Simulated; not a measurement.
# CrSe2 (P-3m1): band structure with BLYP

Aim: the band structure of CrSe2 with BLYP.

Program: an electronic-structure code. These are calculated values, not measurements. Logs are shortened: lines on timing, memory, paths and dates and some standing lists are left out, and cuts for length are marked.

## Step 1: The crystal as given

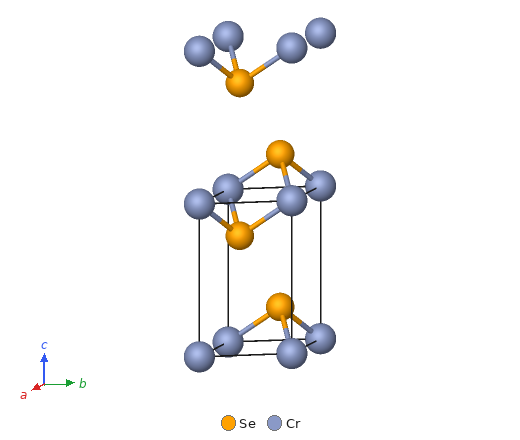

The structure, seen slightly off an axis (selenium orange, chromium light blue).

The cell comes from a database or a generator and needn't be the stable form of this composition.

## Step 2: Band structure, BLYP, collinear spin, ferromagnetic start

Input file input.yaml:

```yaml
crystal:
  lattice:
    - [3.5280658036, 0.0, 0.0]
    - [-1.7640329018, 3.0553946121, 0.0]
    - [0.0, 0.0, 5.7730268628]
  atoms:
    - { symbol: Se, position: [0.3333333333, 0.6666666667, 0.24714899] }
    - { symbol: Se, position: [0.6666666667, 0.3333333333, 0.75285101] }
    - { symbol: Cr, position: [0.0, 0.0, 0.0], spin: 3.0 }
hamiltonian:
  xc: blyp
  pseudopotentials: { kind: paw }
magnetization:
  spin_polarized: true
kpoints:
  mp_grid: { grid: [9, 9, 5] }
  band_path:
    path:
      - [[0.0, 0.0, 0.0], [0.5, 0.0, 0.0], [0.3333333333, 0.3333333333, 0.0], [0.0, 0.0, 0.0], [0.0, 0.0, 0.5], [0.5, 0.0, 0.5], [0.3333333333, 0.3333333333, 0.5], [0.0, 0.0, 0.5]]
      - [[0.5, 0.0, 0.5], [0.5, 0.0, 0.0]]
      - [[0.3333333333, 0.3333333333, 0.0], [0.3333333333, 0.3333333333, 0.5]]
    npoints: 14
scf:
  occupations: { method: fermi_dirac, width: 0.05 }
  n_extra_bands: 7
output:
  forces: true
  stress: true
  eigenvalues: true
  fatbands: true
  write_density: true
  write_potential: true
  elf: true
  volumetric_format: npy
```

Potentials or basis: built-in PAW.

Command:

```sh
$ dft run input.yaml --threads 2 --pin off --max-ram 5632MiB --backend cpu --events-out ev --progress --plain --runs-dir out
```

The log of the run:

```text
Warning: RAYON_NUM_THREADS=2 ignored (pool sized by the plan → 2); use --threads N
scf.n_extra_bands = 7 over 23 filled bands (N_el = 46.0): the run solves 30 bands
Engine: dft, x86_64-unknown-linux-gnu
Pseudopotentials: kind: paw
Pseudopotential: Se, paw, valence charge 16, recommended cutoff 420 eV (normal), Se.paw
Pseudopotential: Cr, paw, valence charge 14, recommended cutoff 420 eV (normal), Cr.paw
Functional definition: BLYP
  parameter beta = 0.0042
  parameter a = 0.04918
  parameter b = 0.132
  parameter c = 0.2533
  parameter d = 0.349
  exchange = b88_x(beta = beta)
  correlation = lyp_c(a = a, b = b, c = c, d = d)
Crystal: 3 atoms, lattice volume = 62.231 Å³
Basis set: ecut = 420 eV, 1213 PW (Γ), exchange–correlation on 48×48×80 points (8 copies of the dense FFT grid, shifted against one another)
Bands: 30, of which v1, the nominal top of the filled ones, is band 23 counted from 1 (22 counted from 0)
Symmetry: 12 space group operations
Space group: P-3m1 (ITA 164), of the structure as read, at distance tolerance 4.0e-5 Å
Magnetic group: BNS 164.85 (UNI 1315), of the structure as read, at distance tolerance 4.0e-5 Å
k-points: 50 of 405
Non-local potential: Se, projectors of the file, l = 0: 2, l = 1: 2, l = 2: 3, l = 3: 1
Non-local potential: Cr, projectors of the file, l = 0: 3, l = 1: 2, l = 2: 3, l = 3: 1
PAW form: soft (Blöchl's): semilocal exchange-correlation on the pseudo side does not see the compensation charge
PAW frozen core: Se, regenerated for the run's functional, and the local potential with it (the file was generated under x = pbe(κ = 0.804, μ = 0.2195149727645171), c = pbe(β = 0.06672455060314922))
PAW frozen core: Cr, regenerated for the run's functional, and the local potential with it (the file was generated under x = pbe(κ = 0.804, μ = 0.2195149727645171), c = pbe(β = 0.06672455060314922))
PAW one-centre angular grid: Se, 590 points (default); XC on 64 Gauss nodes
PAW one-centre angular grid: Cr, 590 points (default); XC on 64 Gauss nodes
Initial density: superposition of atomic densities (chi_scale 0.1, normalization cell, long waves kept (reshape's long-wave potential 0.06 eV rms))
Starting moments: Σ|m| = 3 μB on 1 of 3 sites
Initial wavefunctions: pseudopotential atomic-orbital guess
Functional: x = b88, c = lyp
SCF iter   1: F=—  HF=-14346.947751 eV  |F-HF|=—  |Δ(HF+E_count)|=         —  Δρ=2.59e-2 (↑2.59e-2 ↓2.46e-2)  dr2=1.76e0  dr2_m=1.24e-1  M=2.199 μB ∫|m|=2.774 μB  β_m=0.30  ethr=3.10e-3  ⟨swp⟩=5.6  Hψ=11064  notcnv=0
Mixer restart at iter 1: flushing history
preconditioner: auto → Kerker (q_TF=auto, 2.594 Å⁻¹)  [metal: Δε(μ)=0.036 eV  Ē_g=9.239 eV  σ=0.050 eV  W_gap=0.18  n_scr=22 (ndim 8)  ℏωp=20.0 eV  f_vac=0.020  D(μ)=2.02/eV (n_scr^D=22)]
spin=Collinear: Kerker preconditioning applied to the charge; magnetization (m = ρ↑ − ρ↓) channel mixes plain (no charge-response kernel on spin).
SCF iter   2: F=—  HF=-14346.655095 eV  |F-HF|=—  |Δ(HF+E_count)|=   2.93e-1  Δρ=1.91e-2 (↑1.74e-2 ↓1.91e-2)  dr2=1.21e0  dr2_m=6.16e-2  M=2.233 μB ∫|m|=2.879 μB  β_m=0.65  ethr=3.10e-3  ⟨swp⟩=2.0  Hψ=4273  notcnv=0  defer=186
SCF iter   3: F=—  HF=-14346.322691 eV  |F-HF|=—  |Δ(HF+E_count)|=   3.32e-1  Δρ=8.62e-3 (↑8.62e-3 ↓6.26e-3)  dr2=2.06e-1  dr2_m=3.70e-3  M=2.174 μB ∫|m|=2.995 μB  β_m=0.61  ethr=2.64e-3  ⟨swp⟩=2.0  Hψ=4046  notcnv=0  defer=186
SCF iter   4: F=—  HF=-14346.291499 eV  |F-HF|=—  |Δ(HF+E_count)|=         —  Δρ=2.53e-3 (↑2.53e-3 ↓2.32e-3)  dr2=3.08e-2  dr2_m=9.03e-4  M=2.189 μB ∫|m|=3.078 μB  β_m=0.61  ethr=4.48e-4  ⟨swp⟩=2.0  Hψ=4718  notcnv=0  defer=186
Mixer restart at iter 4: flushing history
SCF iter   5: F=—  HF=-14346.290249 eV  |F-HF|=—  |Δ(HF+E_count)|=   1.25e-3  Δρ=1.70e-3 (↑1.70e-3 ↓1.54e-3)  dr2=1.71e-2  dr2_m=1.61e-4  M=2.183 μB ∫|m|=3.070 μB  β_m=0.81  ethr=6.70e-5  ⟨swp⟩=1.0  Hψ=3148  notcnv=0  defer=186
SCF iter   6: F=—  HF=-14346.289855 eV  |F-HF|=—  |Δ(HF+E_count)|=   3.93e-4  Δρ=1.90e-3 (↑1.90e-3 ↓5.48e-4)  dr2=5.08e-3  dr2_m=4.20e-4  M=2.188 μB ∫|m|=3.079 μB  β_m=0.68  ethr=3.73e-5  ⟨swp⟩=2.0  Hψ=4445  notcnv=0  defer=186
SCF iter   7: F=—  HF=-14346.289200 eV  |F-HF|=—  |Δ(HF+E_count)|=   6.55e-4  Δρ=3.48e-4 (↑3.18e-4 ↓3.48e-4)  dr2=6.31e-4  dr2_m=2.36e-5  M=2.181 μB ∫|m|=3.071 μB  β_m=0.84  ethr=1.10e-5  ⟨swp⟩=2.5  Hψ=4292  notcnv=0  defer=186
SCF iter   8: F=—  HF=-14346.289240 eV  |F-HF|=—  |Δ(HF+E_count)|=   4.01e-5  Δρ=3.03e-4 (↑3.03e-4 ↓1.17e-4)  dr2=1.68e-4  dr2_m=7.24e-6  M=2.183 μB ∫|m|=3.074 μB  β_m=0.90  ethr=1.37e-6  ⟨swp⟩=2.0  Hψ=3697  notcnv=0  defer=186
SCF iter   9: F=—  HF=-14346.289222 eV  |F-HF|=—  |Δ(HF+E_count)|=   1.89e-5  Δρ=1.08e-4 (↑1.08e-4 ↓4.31e-5)  dr2=6.48e-6  dr2_m=1.68e-6  M=2.181 μB ∫|m|=3.071 μB  β_m=0.88  ethr=3.66e-7  ⟨swp⟩=2.3  Hψ=4117  notcnv=0  defer=186
SCF iter  10: F=—  HF=-14346.289217 eV  |F-HF|=—  |Δ(HF+E_count)|=   4.15e-6  Δρ=1.03e-4 (↑1.03e-4 ↓3.37e-5)  dr2=1.27e-5  dr2_m=8.49e-7  M=2.181 μB ∫|m|=3.071 μB  β_m=0.88  ethr=1.41e-8  ⟨swp⟩=2.0  Hψ=5204  notcnv=0  defer=186
SCF iter  11: F=—  HF=-14346.289219 eV  |F-HF|=—  |Δ(HF+E_count)|=   1.88e-6  Δρ=4.29e-5 (↑4.29e-5 ↓1.72e-5)  dr2=3.21e-6  dr2_m=1.21e-7  M=2.181 μB ∫|m|=3.071 μB  β_m=0.94  ethr=1.41e-8  ⟨swp⟩=3.0  Hψ=5310  notcnv=0  defer=186
SCF iter  12: F=—  HF=-14346.289219 eV  |F-HF|=—  |Δ(HF+E_count)|=   1.27e-7  Δρ=1.63e-5 (↑1.63e-5 ↓6.57e-6)  dr2=3.35e-7  dr2_m=2.05e-8  M=2.181 μB ∫|m|=3.072 μB  β_m=0.97  ethr=6.97e-9  ⟨swp⟩=2.0  Hψ=3693  notcnv=0  defer=186
SCF iter  13: F=—  HF=-14346.289220 eV  |F-HF|=—  |Δ(HF+E_count)|=   1.34e-7  Δρ=3.21e-6 (↑3.21e-6 ↓1.77e-6)  dr2=2.02e-8  dr2_m=6.80e-10  M=2.181 μB ∫|m|=3.072 μB  β_m=0.98  ethr=7.29e-10  ⟨swp⟩=2.0  Hψ=3641  notcnv=0  defer=186
SCF iter  14: F=-14346.289220 eV  HF=-14346.289220 eV  |F-HF|=5.31e-10  |Δ(HF+E_count)|=   5.69e-9  Δρ=5.65e-7 (↑5.65e-7 ↓4.51e-7)  dr2=1.09e-9  dr2_m=8.77e-12  M=2.181 μB ∫|m|=3.072 μB  ethr=4.39e-11  ⟨swp⟩=10.7  Hψ=17710  notcnv=0
SCF 1 converged in 14 iterations: F = -14346.289220 eV  dr2 = 1.09e-9
NSCF: frozen V_eff on 129 k-points
SCF converged after 14 iterations
Magnetization: 2.1811 μB (24.0906 up, 21.9094 down)
Absolute magnetization: 3.0507 μB (∫|ρ↑−ρ↓|, with the PAW one-centre terms)
Spin contamination: 0.2380 ħ² per cell (⟨S²⟩ above its minimum at these occupations)
Per-site moments (μB) at R_I (Å): [(-0.1571025145950044, 1.025859768643808), (-0.1571025145950044, 1.0258597686438078), (2.377895892933074, 1.0258597686438078)]
Free energy (F): -14346.289220 eV
Harris-Foulkes:  -14346.289220 eV  (|F-HF|=5.31e-10)
Internal energy: -14346.273350 eV  (E = F + TS)
E sigma→0 (E₀):  -14346.281285 eV
Entropy (-TS):   -0.015869 eV (-5.290 meV/atom)
Fermi energy:    10.034163 eV
--- Per-component energies (eV) ---
  E_band       = -964.508657
  E_kinetic    = 581.215661
  E_local      = -6645.149499  (includes V_loc(G=0)·N_el)
  E_nonlocal   = -1116.101746
  E_hartree    = 3192.385109
  E_xc         = -343.654747
  E_vxc        = -366.824217  (∫ρ·V_xc dr)
  E_paw        = -5053.887166  (= ΣΔE_a)
  E_vpaw       = 197.581058  (= ΣTr[D̂ρ^β])
  E_aug_tail   = -0.000870  (compensation charges beyond the density's cutoff)
  E_ewald      = -4961.617592
  E_core_change = 0.537501  (= ΣΔE_core)
  E_smearing   = -0.015869  (= −TS)
  E_closure    = 0.000000  (closes the sum)
  Σ components = -14346.289220   (vs F -14346.289220, Δ=0.00e0)
--- Forces (eV/Å), atoms counted from 1 ---
  atom   1  Se     0.00000000    -0.00000000     0.31109085
  atom   2  Se    -0.00000000     0.00000000    -0.31109085
  atom   3  Cr     0.00000000     0.00000000     0.00000000
  max |Σ_I F_I| component: 2.31e-18 eV/Å
--- Stress (GPa, compression-positive) ---
        5.195441       0.000000       0.000000
        0.000000       5.195441      -0.000000
        0.000000       0.000000       5.265431
  P = ⅓ Tr σ = 5.2188 GPa (52.188 kbar)
--- Band table (eV; the first three rows and the last of 100) ---
  k-point 0 ↑: bands = ["-62.3505", "-37.2092", "-37.2092", "-37.2074", "-37.2074", "-37.1934", "-37.1934", "-37.1928", "-37.1928", "-37.1853", "-37.1850", "-33.7725", "-33.7725", "-33.7662", "-3.9417", "-2.2735", "4.7858", "7.2343", "7.2343", "8.9257", "8.9257", "9.2935", "10.7490", "10.7490", "10.8622", "12.7715", "12.7715", "16.0794", "16.4059", "19.3976"]
  k-point 1 ↑: bands = ["-62.3505", "-37.2093", "-37.2093", "-37.2074", "-37.2074", "-37.1934", "-37.1934", "-37.1928", "-37.1928", "-37.1853", "-37.1850", "-33.7725", "-33.7725", "-33.7662", "-3.8446", "-2.4508", "5.1770", "7.2474", "7.2474", "8.9225", "8.9225", "9.0834", "10.3805", "10.6671", "10.6671", "12.8831", "12.8831", "16.2117", "17.0435", "19.3112"]
  k-point 2 ↑: bands = ["-62.3505", "-37.2094", "-37.2094", "-37.2073", "-37.2073", "-37.1932", "-37.1932", "-37.1930", "-37.1930", "-37.1853", "-37.1851", "-33.7725", "-33.7725", "-33.7662", "-3.6180", "-2.7986", "6.0678", "7.2691", "7.2691", "8.2477", "8.9175", "8.9175", "9.9598", "10.5462", "10.5462", "13.0545", "13.0545", "16.4917", "17.8571", "19.1746"]
  k-point 49 ↓: bands = ["-59.7816", "-37.2391", "-37.2383", "-37.2383", "-37.2380", "-37.2220", "-37.2220", "-37.2216", "-37.2212", "-37.2110", "-37.2110", "-31.2901", "-31.2901", "-31.2768", "-2.2272", "-2.2272", "5.9295", "5.9295", "6.1451", "7.1472", "8.3415", "8.3415", "11.7200", "11.9912", "11.9912", "13.3236", "13.3236", "17.9367", "17.9367", "18.0486"]
```

It took 6.3 s on 2 threads of AMD EPYC 9R45 (Zen 5), shared host; peak memory 0.53 GiB.

Results:

```
Free energy            : -14346.2892 eV
Pressure               : 5.2 GPa
Largest force          : 0.311 eV/Å
Band gap on the k mesh : none (metal or under the smearing width)
Net moment             : 2.18 μB per cell
Absolute moment        : 3.05 μB per cell
Site moments           : Se -0.16; Cr +2.38 μB
```

Forces on the atoms (eV/Å):
```
Se   0.000  0.000  0.311
Se   0.000  0.000 -0.311
Cr   0.000  0.000  0.000
```

Levels at the corners of the path, in eV from the Fermi level:
Spin up:
```
point  band 23  band 24  band 25  band 26  band 27  band 28
    Γ     0.71     0.71     0.83     2.74     2.74     6.05
    M    -0.94    -0.65    -0.33     2.11     2.88     6.36
    K    -0.83    -0.04    -0.04     1.50     1.50     5.72
    Γ     0.71     0.71     0.83     2.74     2.74     6.05
    A    -0.11     0.49     0.49     3.05     3.05     6.52
    L    -0.85    -0.65    -0.39     2.31     2.71     5.93
    H    -0.82    -0.37    -0.37     2.52     2.52     7.44
    A    -0.11     0.49     0.49     3.05     3.05     6.52
    L    -0.85    -0.65    -0.39     2.31     2.71     5.93
    M    -0.94    -0.65    -0.33     2.11     2.88     6.36
    K    -0.83    -0.04    -0.04     1.50     1.50     5.72
    H    -0.82    -0.37    -0.37     2.52     2.52     7.44
```
Spin down:
```tsv
point	band 18	band 19	band 20	band 21	band 22	band 23	band 24	band 25	band 26	band 27
Γ	-2.15	-2.15	0.52	0.52	0.65	1.14	1.14	1.55	3.48	3.48
M	-3.62	-2.54	-2.27	-2.02	-1.49	0.90	1.89	2.17	3.20	3.71
K	-3.67	-3.67	-2.27	-2.27	-2.22	1.66	2.14	2.14	2.64	2.64
Γ	-2.15	-2.15	0.52	0.52	0.65	1.14	1.14	1.55	3.48	3.48
A	-2.18	-2.09	-2.09	0.30	0.30	1.13	1.13	1.94	3.78	3.78
L	-4.47	-2.25	-2.20	-1.10	-0.94	0.77	1.87	2.15	3.21	3.77
H	-4.14	-3.82	-2.99	-1.64	-1.64	1.69	1.94	1.94	3.37	3.37
A	-2.18	-2.09	-2.09	0.30	0.30	1.13	1.13	1.94	3.78	3.78
L	-4.47	-2.25	-2.20	-1.10	-0.94	0.77	1.87	2.15	3.21	3.77
M	-3.62	-2.54	-2.27	-2.02	-1.49	0.90	1.89	2.17	3.20	3.71
K	-3.67	-3.67	-2.27	-2.27	-2.22	1.66	2.14	2.14	2.64	2.64
H	-4.14	-3.82	-2.99	-1.64	-1.64	1.69	1.94	1.94	3.37	3.37
```

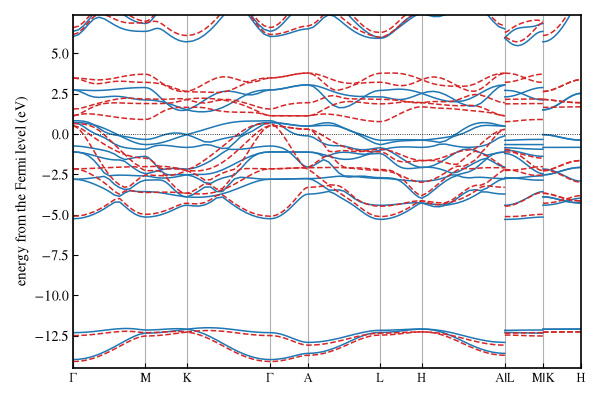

Bands along the path; spin up solid blue, spin down dashed red. Deeper bands lie below the picture.

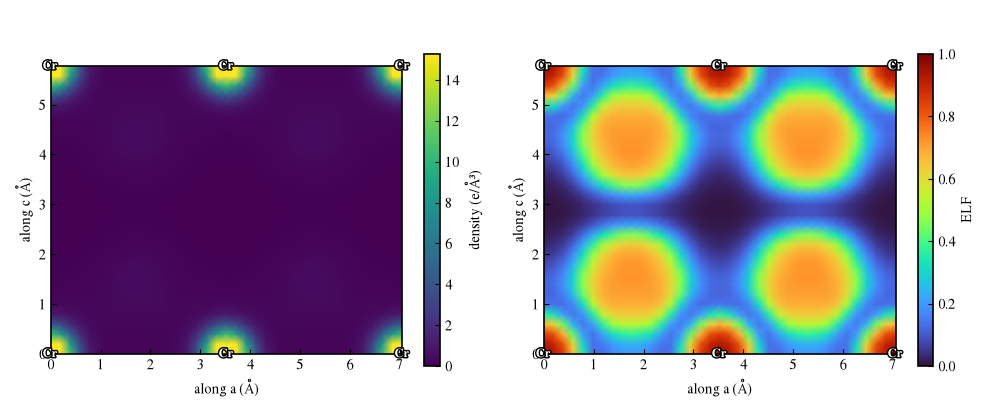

Density (left) and ELF (right) in the ac plane at y = 0.000 (fractional), which holds Cr. Only atoms in the plane are labelled; the density scale stops at 15.27 e/Å³. Both are smooth PAW fields of the valence electrons: close to the nuclei they are not physical.

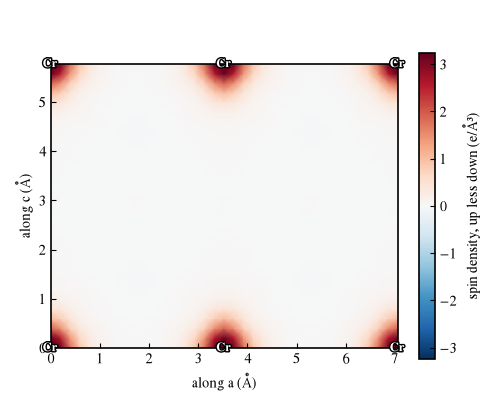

Spin density in the ac plane at y = 0.000 (fractional), which holds Cr.

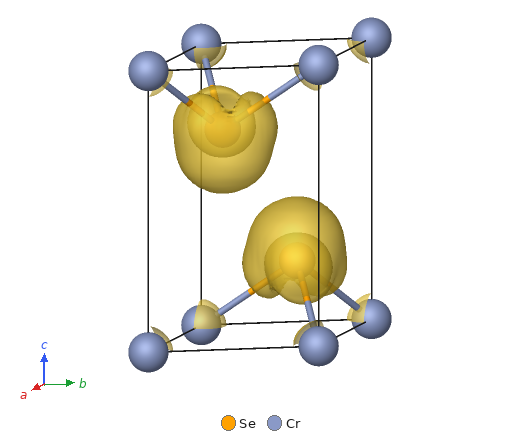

Surface of ELF = 0.75, just under the lower of the main maxima, in one cell; it is cut at the cell's faces.

The highest ELF values outside the cores: 0.86 beside Se, off the lines to its neighbours, 1.0 Å from Se; 0.81 on the Se–Cr line, 0.9 Å from Se.

Caveat: this functional lacks dispersion, which binds the layers, so the pressure and a relaxed spacing across them are unreliable; a cell with one magnetic atom can't hold antiferromagnetic order, which such compounds often take; the PAW data sets come from PBE, with cores solved anew for the run's functional, which leaves a small shift of forces and pressure.
